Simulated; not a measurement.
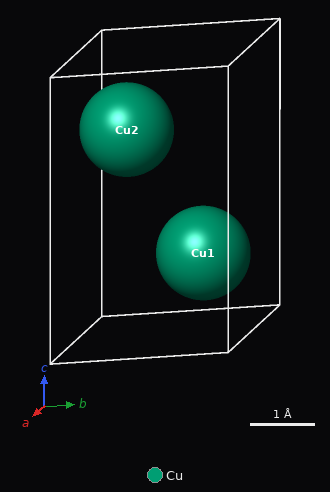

**Figure 1.** The starting structure (spheres-only view of the cell of the calculation, seen slightly off an axis; atoms are numbered from 1 in the order of the input).

Molecular dynamics of Cu

- system: Cu (2 atoms in the cell)
- method: DFT PBE, scalar-relativistic, plane waves, PAW, no spin polarisation

The structure derives from a Materials Project entry. It belongs to a series of runs on one base structure; here: input drawn at random. Figures and captions count atoms from 1; the log counts them from 0 in places.

What the program printed:
```
Warning: md: disabling space-group detection — thermal motion breaks the input geometry's symmetry, so no spatial operation reduces the k-mesh or symmetrises the density; time reversal is kept, so that k and −k are solved as one point where they differ and the mesh holds both, and exact exchange and, on two spinor components, a DFT+U term hold to it where the run has them: on two components no moment then forms, and a state that bears one, which a typed moment (crystal.atoms[].spin; refused beside efield: under a hybrid functional) reaches, can lie lower, under hf by electronvolts; crystal.symmetry.detect: false (a key that needs symmetry detection or time reversal refuses this as the deck is read) with time_reversal: false beside it drops time reversal too
Warning: scf.convergence.dr2_threshold = 1e-3 eV is looser than this run's default, which is 1e-7 eV or tighter. The error in the forces grows as the threshold's square root, so leave the key out unless less accurate forces are enough
Warning: output.stress: scf.convergence.dr2_threshold = 1e-3 eV is looser than the 2e-10 eV advised for a printed stress (1e-10 eV for each atom of the cell: 2). What an SCF threshold leaves in a stress goes as its square root, and in the free energy as the threshold itself, and one threshold admits the most on a small cell: of the crystals measured, under no hybrid functional and no lock of the moments, on runs that ended without the residual-converged pass, on stresses that held no estimate of that error, the worst erred by over 100 MPa in a component at 1e-7 eV an atom and by under 5 at 1e-10. Set scf.convergence.dr2_threshold to 2e-10 eV or tighter. The threshold is an SCF's pass mark: one that does not reach it within its budget of iterations ends unconverged, or closes short of it on a stop that the run arms, and scf.convergence.dr2_threshold's page says what that costs each kind of run
Engine: dft, x86_64-unknown-linux-gnu
Pseudopotentials: kind: paw
Pseudopotential: Cu, paw, valence charge 19, recommended cutoff 420 eV (normal), Cu.paw
Functional definition: PBE
  parameter kappa = 0.804
  parameter beta = 0.06672455060314922
  exchange = pbe_x(kappa = kappa, mu = beta*pi^2/3)
  correlation = pbe_c(beta = beta)
Crystal: 2 atoms, lattice volume = 33.849 Å³
Basis set: ecut = 420 eV, 663 PW (Γ), exchange–correlation on 40×40×64 points (8 copies of the dense FFT grid, shifted against one another)
Bands: 23, of which v1, the nominal top of the filled ones, is band 19 counted from 1 (18 counted from 0)
Symmetry: 1 space group operations
k-points: 10 of 18 (time reversal used)
Non-local potential: Cu, projectors of the file, l = 0: 3, l = 1: 2, l = 2: 3, l = 3: 1
PAW form: soft (Blöchl's): semilocal exchange-correlation on the pseudo side does not see the compensation charge
PAW one-centre angular grid: Cu, 590 points (default); XC on 64 Gauss nodes
Initial density: superposition of atomic densities (neutral atoms: chi_scale 0, normalization atom), corrected by the library's trained network
Initial wavefunctions: pseudopotential atomic-orbital guess
Functional: x = pbe(κ = 0.804, μ = 0.2195149727645171), c = pbe(β = 0.06672455060314922)
SCF iter   1: F=—  HF=-13249.645922 eV  |F-HF|=—  |Δ(HF+E_count)|=         —  Δρ=7.31e-3  dr2=1.14e-2  ethr=1.77e-3  ⟨swp⟩=4.4  Hψ=834  notcnv=0
preconditioner: auto → none  [insulator: Δε(μ)=0.814 eV  Ē_g=8.839 eV  σ=0.100 eV  W_gap=0.75  n_scr=10 (ndim 8)  ℏωp=29.9 eV  f_vac=0.000  D(μ)=9.58/eV (n_scr^D=196)  ε∞_Penn≈12.5]
SCF iter   2: F=—  HF=-13249.642966 eV  |F-HF|=—  |Δ(HF+E_count)|=   2.96e-3  S|Δr|=    0.00e0  Δρ=1.76e-3  dr2=7.90e-4  ethr=3.01e-5  ⟨swp⟩=2.1  Hψ=422  notcnv=0
SCF iter   3: F=-13249.642558 eV  HF=-13249.642652 eV  |F-HF|=9.40e-5  |Δ(HF+E_count)|=   3.15e-4  S|Δr|=    0.00e0  Δρ=7.93e-4  dr2=1.29e-4  ethr=2.08e-6  ⟨swp⟩=6.9  Hψ=950  notcnv=0
SCF 1 converged in 3 iterations: F = -13249.642558 eV  dr2 = 1.29e-4
  greatest PAW one-centre occupation: 1.000 electrons in one spin orbital (limit 2), on the Cu atom at site 1 (counted from 0), in its partial waves of l = 0
md step     0: t =     0.00 fs  T =   600.0 K  F+E_penalty+E_count = -13249.64255772 eV  E_kin = 0.077556 eV  conserved = -13249.56500172 eV  P_inst = -20.1372 GPa  (3 SCF iters)
Initial density: handed on by an earlier stage of this run
Initial wavefunctions: those handed on with the density
iter 1 solved again at ethr=5.24e-7 eV; its pass at ethr=3.10e-3 eV (dr2=1.99e-4 eV) is discarded
SCF iter   1: F=—  HF=-13249.642713 eV  |F-HF|=—  |Δ(HF+E_count)|=         —  Δρ=9.27e-4  dr2=2.01e-4  ethr=5.24e-7  ⟨swp⟩=1.6  Hψ=901  notcnv=0
preconditioner: auto → none  [insulator: Δε(μ)=0.838 eV  Ē_g=8.865 eV  σ=0.100 eV  W_gap=0.72  n_scr=10 (ndim 8)  ℏωp=29.9 eV  f_vac=0.000  D(μ)=9.56/eV (n_scr^D=196)  ε∞_Penn≈12.4]
SCF iter   2: F=-13249.642645 eV  HF=-13249.642658 eV  |F-HF|=1.31e-5  |Δ(HF+E_count)|=   5.55e-5  S|Δr|=    0.00e0  Δρ=2.63e-4  dr2=2.13e-5  ethr=5.24e-7  ⟨swp⟩=6.1  Hψ=861  notcnv=0
SCF 2 converged in 2 iterations: F = -13249.642645 eV  dr2 = 2.13e-5
  greatest PAW one-centre occupation: 1.000 electrons in one spin orbital (limit 2), on the Cu atom at site 0 (counted from 0), in its partial waves of l = 0
md step     1: t =     1.00 fs  T =   600.2 K  F+E_penalty+E_count = -13249.64264453 eV  E_kin = 0.077581 eV  conserved = -13249.56506313 eV  P_inst = -20.1155 GPa  (2 SCF iters)
iter 1 solved again at ethr=2.22e-7 eV; its pass at ethr=3.10e-3 eV (dr2=8.45e-5 eV) is discarded
SCF iter   1: F=—  HF=-13249.642772 eV  |F-HF|=—  |Δ(HF+E_count)|=         —  Δρ=6.67e-4  dr2=8.46e-5  ethr=2.22e-7  ⟨swp⟩=2.2  Hψ=946  notcnv=0
preconditioner: auto → none  [insulator: Δε(μ)=0.840 eV  Ē_g=8.868 eV  σ=0.100 eV  W_gap=0.71  n_scr=10 (ndim 8)  ℏωp=29.9 eV  f_vac=0.000  D(μ)=9.53/eV (n_scr^D=196)  ε∞_Penn≈12.4]
SCF iter   2: F=-13249.642725 eV  HF=-13249.642730 eV  |F-HF|=5.77e-6  |Δ(HF+E_count)|=   4.17e-5  S|Δr|=    0.00e0  Δρ=2.85e-4  dr2=1.21e-5  ethr=2.22e-7  ⟨swp⟩=5.1  Hψ=842  notcnv=0
SCF 3 converged in 2 iterations: F = -13249.642725 eV  dr2 = 1.21e-5
md step     2: t =     2.00 fs  T =   600.8 K  F+E_penalty+E_count = -13249.64272456 eV  E_kin = 0.077662 eV  conserved = -13249.56506269 eV  P_inst = -20.1198 GPa  (2 SCF iters)
iter 1 solved again at ethr=2.85e-7 eV; its pass at ethr=3.10e-3 eV (dr2=1.08e-4 eV) is discarded
SCF iter   1: F=—  HF=-13249.642903 eV  |F-HF|=—  |Δ(HF+E_count)|=         —  Δρ=7.35e-4  dr2=1.08e-4  ethr=2.85e-7  ⟨swp⟩=2.1  Hψ=921  notcnv=0
preconditioner: auto → none  [insulator: Δε(μ)=0.836 eV  Ē_g=8.866 eV  σ=0.100 eV  W_gap=0.68  n_scr=10 (ndim 8)  ℏωp=29.9 eV  f_vac=0.000  D(μ)=9.48/eV (n_scr^D=196)  ε∞_Penn≈12.4]
SCF iter   2: F=-13249.642846 eV  HF=-13249.642856 eV  |F-HF|=1.01e-5  |Δ(HF+E_count)|=   4.72e-5  S|Δr|=    0.00e0  Δρ=3.15e-4  dr2=1.67e-5  ethr=2.85e-7  ⟨swp⟩=5.1  Hψ=842  notcnv=0
SCF 4 converged in 2 iterations: F = -13249.642846 eV  dr2 = 1.67e-5
md step     3: t =     3.00 fs  T =   601.9 K  F+E_penalty+E_count = -13249.64284619 eV  E_kin = 0.077796 eV  conserved = -13249.56505047 eV  P_inst = -20.1169 GPa  (2 SCF iters)
iter 1 solved again at ethr=2.71e-7 eV; its pass at ethr=3.10e-3 eV (dr2=1.03e-4 eV) is discarded
SCF iter   1: F=—  HF=-13249.643077 eV  |F-HF|=—  |Δ(HF+E_count)|=         —  Δρ=7.61e-4  dr2=1.03e-4  ethr=2.71e-7  ⟨swp⟩=2.1  Hψ=928  notcnv=0
preconditioner: auto → none  [insulator: Δε(μ)=0.834 eV  Ē_g=8.865 eV  σ=0.100 eV  W_gap=0.66  n_scr=10 (ndim 8)  ℏωp=29.9 eV  f_vac=0.000  D(μ)=9.40/eV (n_scr^D=196)  ε∞_Penn≈12.4]
SCF iter   2: F=-13249.643023 eV  HF=-13249.643030 eV  |F-HF|=7.35e-6  |Δ(HF+E_count)|=   4.70e-5  S|Δr|=    0.00e0  Δρ=3.24e-4  dr2=1.45e-5  ethr=2.71e-7  ⟨swp⟩=5.1  Hψ=842  notcnv=0
SCF 5 converged in 2 iterations: F = -13249.643023 eV  dr2 = 1.45e-5
md step     4: t =     4.00 fs  T =   603.3 K  F+E_penalty+E_count = -13249.64302272 eV  E_kin = 0.077980 eV  conserved = -13249.56504299 eV  P_inst = -20.1137 GPa  (2 SCF iters)
```

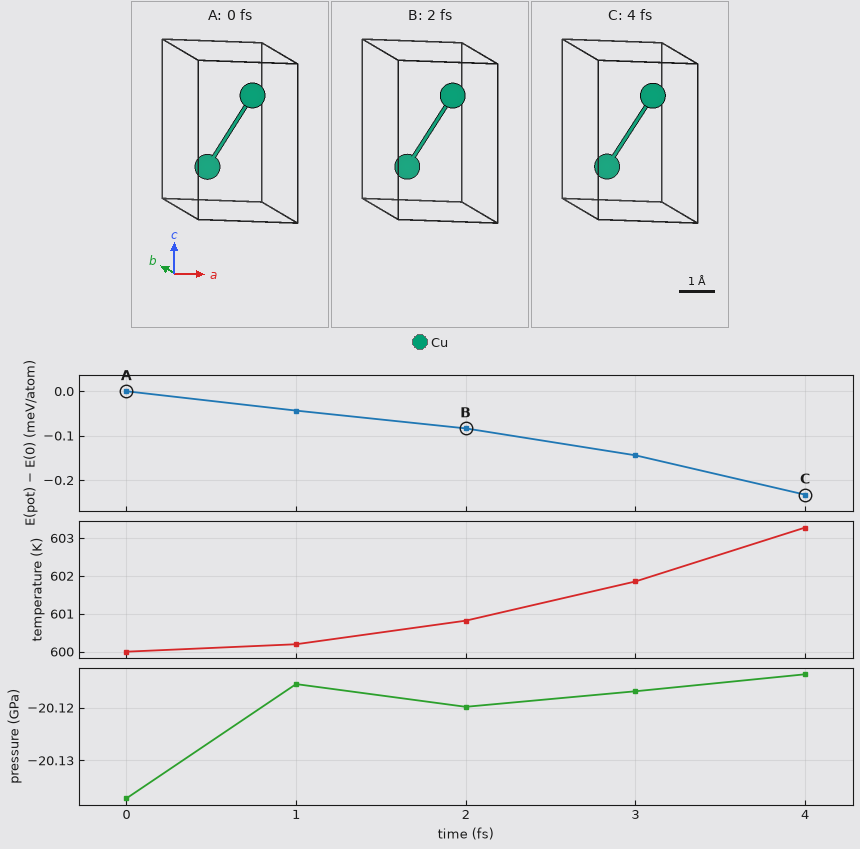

**Figure 2.** Frames of the molecular dynamics (ball-and-stick, simulation cell, seen slightly off an axis) above the curves, on which the letters mark them. The trajectory kept here has 5 frames over 4 fs. The temperature starts at 600 K, ranges from 600 to 603 K and averages 602 K over the second half. The potential energy ends 0.2 meV/atom below its first value. The conserved quantity stays within 0.031 meV/atom. With the common drift removed, the root-mean-square displacement is 0.01 Å.

```
SCF converged after 2 iterations
Stability not checked: this state was not tested for a lower state beside it, because cold or Methfessel-Paxton smearing, or corrected tetrahedra, fill the levels in a way that the test cannot read (fill_not_monotonic; see scf.lower_state_search)
Free energy (F): -13249.643023 eV
Harris-Foulkes:  -13249.643030 eV  (|F-HF|=7.35e-6)
Internal energy: -13249.629705 eV  (E = F + TS)
E sigma→0 (E₀):  -13249.639693 eV
Entropy (-TS):   -0.013318 eV (-6.659 meV/atom)
Fermi energy:    9.398400 eV
--- Per-component energies (eV) ---
  E_band       = -934.958550
  E_kinetic    = 593.633122
  E_local      = -9381.071882  (includes V_loc(G=0)·N_el)
  E_nonlocal   = 790.628293
  E_hartree    = 4104.460142
  E_xc         = -173.649683
  E_vxc        = -223.662951  (∫ρ·V_xc dr)
  E_paw        = -3336.335186  (= ΣΔE_a)
  E_vpaw       = -923.427165  (= ΣTr[D̂ρ^β])
  E_aug_tail   = 0.000457  (compensation charges beyond the density's cutoff)
  E_ewald      = -5847.294966
  E_smearing   = -0.013318  (= −TS)
  E_closure    = 0.000000  (closes the sum)
  Σ components = -13249.643023   (vs F -13249.643023, Δ=0.00e0)
--- Forces (eV/Å), atoms counted from 1 ---
  atom   1  Cu     0.00391597    -0.00083298     0.06403600
  atom   2  Cu    -0.00391598     0.00083299    -0.06403654
  max |Σ_I F_I| component: 5.47e-7 eV/Å
--- Stress (GPa, compression-positive) ---
      -20.400682       0.060580      -0.006526
        0.060580     -20.370797       0.001525
       -0.006539       0.001528     -21.045875
  P = ⅓ Tr σ = -20.6058 GPa (-206.058 kbar)
--- Band table (eV; the first three rows and the last of 10) ---
  k-point 0: bands = ["-101.5681", "-101.5658", "-59.0086", "-58.9839", "-58.9184", "-58.9170", "-58.9146", "-58.9127", "3.3037", "6.8427", "8.1269", "8.2123", "8.2179", "8.3291", "8.3358", "8.4226", "8.4469", "8.8648", "8.8891", "10.2125", "12.5952", "26.9033", "26.9855"]
  k-point 1: bands = ["-101.5670", "-101.5669", "-58.9969", "-58.9957", "-58.9166", "-58.9164", "-58.9150", "-58.9147", "4.9804", "5.0173", "7.9993", "8.0229", "8.1760", "8.1764", "8.1805", "8.1812", "8.7441", "8.7505", "8.7554", "8.7604", "20.0950", "20.2199", "28.3912"]
  k-point 2: bands = ["-101.5665", "-101.5653", "-59.0019", "-58.9878", "-58.9306", "-58.9271", "-58.9220", "-58.9166", "5.8204", "7.4115", "7.5964", "7.9827", "8.1836", "8.2111", "8.2797", "8.7769", "8.8199", "8.8294", "8.9448", "14.0744", "14.0929", "15.5067", "21.6610"]
  k-point 9: bands = ["-101.5660", "-101.5659", "-58.9957", "-58.9950", "-58.9294", "-58.9292", "-58.9185", "-58.9182", "6.8018", "6.8210", "7.7654", "7.7845", "8.4219", "8.4338", "8.4746", "8.4925", "8.8623", "8.8635", "9.3588", "9.3782", "17.1374", "17.1631", "22.5595"]
--- MD trajectory: 4 steps, t = 0.0 → 4.0 fs ---
  final state: T = 603.3 K   F+E_penalty+E_count = -13249.64302272 eV   E_kin = 0.077980 eV
  conserved energy: peak-to-peak 6.141e-5 eV (3.070e-5 eV/atom) over 4.0 fs
```

File md.tsv:
```
# step	time_fs	lagrangian_ev	e_kin_ev	conserved_ev	temperature_k	n_scf	instantaneous_pressure_gpa	pulay_correction_pressure_gpa	volume_ang3	basis_selection	selection_volumetric_strain	selection_max_deviatoric_strain	pulay_correction_read	pulay_correction_kernel_widenings	a_ang	b_ang	c_ang	alpha_deg	beta_deg	gamma_deg	quantum_kinetic_energy_ev	gyration_radius_ang	target_temperature_k	e_deformation_potential
0	0.000000	-1.3249642558e4	7.7555999359e-2	-1.3249565002e4	600.0000	3	-2.0137181735e1	6.4241586898e-2	nan	nan	nan	nan	nan	nan	nan	nan	nan	nan	nan	nan	nan	nan	nan	0.0000000000e0
1	1.000000	-1.3249642645e4	7.7581403485e-2	-1.3249565063e4	600.1965	2	-2.0115511024e1	6.3823280198e-2	nan	nan	nan	nan	nan	nan	nan	nan	nan	nan	nan	nan	nan	nan	nan	0.0000000000e0
2	2.000000	-1.3249642725e4	7.7661865254e-2	-1.3249565063e4	600.8190	2	-2.0119820838e1	6.3813821562e-2	nan	nan	nan	nan	nan	nan	nan	nan	nan	nan	nan	nan	nan	nan	nan	0.0000000000e0
3	3.000000	-1.3249642846e4	7.7795682263e-2	-1.3249565050e4	601.8543	2	-2.0116876270e1	6.3793148822e-2	nan	nan	nan	nan	nan	nan	nan	nan	nan	nan	nan	nan	nan	nan	nan	0.0000000000e0
4	4.000000	-1.3249643023e4	7.7979619718e-2	-1.3249565043e4	603.2773	2	-2.0113656381e1	6.3788272378e-2	nan	nan	nan	nan	nan	nan	nan	nan	nan	nan	nan	nan	nan	nan	nan	0.0000000000e0
```

Trajectory as extended XYZ (Å, eV, eV/Å), 5 frames, from step=0 to step=4:
```
2
Lattice="2.8879 0.0000 0.0000 -1.4439 2.5010 0.0000 0.0000 0.0000 4.6867" Properties=species:S:1:pos:R:3:forces:R:3 step=0 time_fs=0.0 energy=-13249.64256 temperature=600.0 pressure_GPa=-20.14
Cu    0.0000    1.6673    1.1717    0.0000   0.0000   0.0000
Cu    1.4439    0.8337    3.5150    0.0000   0.0000   0.0000
2
Lattice="2.8879 0.0000 0.0000 -1.4439 2.5010 0.0000 0.0000 0.0000 4.6867" Properties=species:S:1:pos:R:3:forces:R:3 step=1 time_fs=1.0 energy=-13249.64264 temperature=600.2 pressure_GPa=-20.12
Cu   -0.0028    1.6680    1.1735    0.0005  -0.0001   0.0148
Cu    1.4468    0.8330    3.5132   -0.0005   0.0001  -0.0148
2
Lattice="2.8879 0.0000 0.0000 -1.4439 2.5010 0.0000 0.0000 0.0000 4.6867" Properties=species:S:1:pos:R:3:forces:R:3 step=2 time_fs=2.0 energy=-13249.64272 temperature=600.8 pressure_GPa=-20.12
Cu   -0.0057    1.6687    1.1753    0.0011  -0.0002   0.0322
Cu    1.4496    0.8323    3.5114   -0.0011   0.0002  -0.0322
2
Lattice="2.8879 0.0000 0.0000 -1.4439 2.5010 0.0000 0.0000 0.0000 4.6867" Properties=species:S:1:pos:R:3:forces:R:3 step=3 time_fs=3.0 energy=-13249.64285 temperature=601.9 pressure_GPa=-20.12
Cu   -0.0085    1.6694    1.1771    0.0026  -0.0006   0.0475
Cu    1.4524    0.8316    3.5096   -0.0026   0.0006  -0.0475
2
Lattice="2.8879 0.0000 0.0000 -1.4439 2.5010 0.0000 0.0000 0.0000 4.6867" Properties=species:S:1:pos:R:3:forces:R:3 step=4 time_fs=4.0 energy=-13249.64302 temperature=603.3 pressure_GPa=-20.11
Cu   -0.0113    1.6701    1.1789    0.0039  -0.0008   0.0640
Cu    1.4553    0.8309    3.5078   -0.0039   0.0008  -0.0640
```

This output came from the following input.

Input file:
```yaml
crystal:
  lattice:
    - [2.8878663036, 0.0, 0.0]
    - [-1.4439331518, 2.5009655816, 0.0]
    - [0.0, 0.0, 4.6867017165]
  atoms:
    - { symbol: Cu, position: [0.3333333333, 0.6666666667, 0.25] }
    - { symbol: Cu, position: [0.6666666667, 0.3333333333, 0.75] }
basis:
  ecutwfc: 420
kpoints:
  mp_grid: { kspacing: 1.2 }
hamiltonian:
  xc: pbe
scf:
  occupations: { method: methfessel_paxton }
  convergence: { dr2_threshold: "1e-3 eV" }
output:
  forces: true
  stress: true
  eigenvalues: true
md:
  timestep: 1.0
  n_steps: 4
  ensemble: nvt_nose_hoover
  temperature: 600
  initial_velocities: maxwell_boltzmann
  seed: 80
```

Command:
```bash
dft run input.yaml --threads 1 --pin off --max-ram 1331MiB --backend cpu --events-out ev --progress --plain --runs-dir out
```

Summary:

| quantity | value |
| --- | --- |
| outcome | finished |
| mean temperature over the second half | 602 K |
| trajectory | 4 steps, 4 fs |
| ensemble | nvt_nose_hoover |
| temperature in the input | 600 K |
| time step | 1.0 fs |
| space group of the start (tolerance 0.01 Å) | P6₃/mmc (194) |
| electrons treated | 38 |
| potential energy (free energy of the electrons) (last step) | −13249.6430 eV |
| Fermi energy (last step) | 9.398 eV |
| gap on the k-point mesh (last step) | none (metallic) |
| pressure (without the kinetic term) (last step) | −20.61 GPa |
| largest force (length of the vector) (last step) | 0.064 eV/Å |
| hardware | 1 thread of an x86-64 CPU, shared host |
| wall time | 11 s (CPU time 7.2 s; the host was busy) |
| peak memory | 0.3 GiB |

Warnings of the run: the SCF threshold is loose for the printed forces; the SCF threshold is looser than advised for the printed stress. So short a trajectory is not equilibrated.
